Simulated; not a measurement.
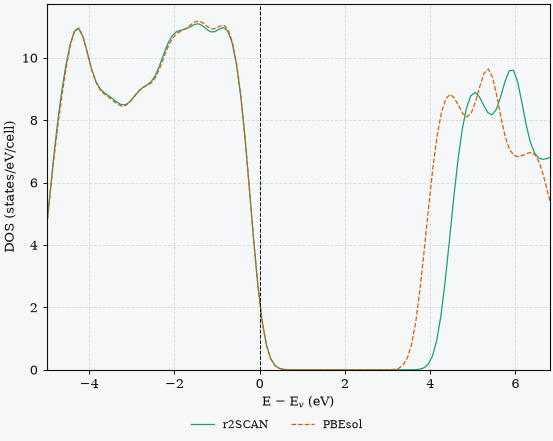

Total densities of states of ZrO2, space group Pca2_1, 12 atoms in the cell (a = 5.26 Å, b = 5.07 Å, c = 5.08 Å, α = 90.00°, β = 90.00°, γ = 90.00°), by two methods on the same cell. The DOS curves are built from the levels of the k mesh with Gaussians 0.55 eV wide, which also blur the band edges; ripples of that width can come from the mesh. Each is counted from its own valence-band top.

How do the methods compare?

Answer. r2SCAN gives a gap of 4.39 eV and PBEsol gives a gap of 3.82 eV.

Settings. r2SCAN: built-in PAW, no spin polarisation, no spin-orbit coupling, 5×5×5 k mesh, 500 eV cutoff, Fermi-Dirac smearing of 0.05 eV. PBEsol: built-in PAW, no spin polarisation, no spin-orbit coupling, 5×5×5 k mesh, 420 eV cutoff, Fermi-Dirac smearing of 0.05 eV.

Gaps are the smallest over all k points computed. The PAW data sets were made with another functional. LDA, GGA and most meta-GGA functionals understate gaps. The usual form of ZrO2 is monoclinic.

Wall times with 12 atoms in the input: PBEsol band structure, 35 s on 4 threads of Intel Xeon at 2.7 GHz; r2SCAN band structure, 1.7 min on 4 threads of Arm Neoverse N1. This isn't a like-for-like benchmark. The hosts were shared, and the program was a development build.
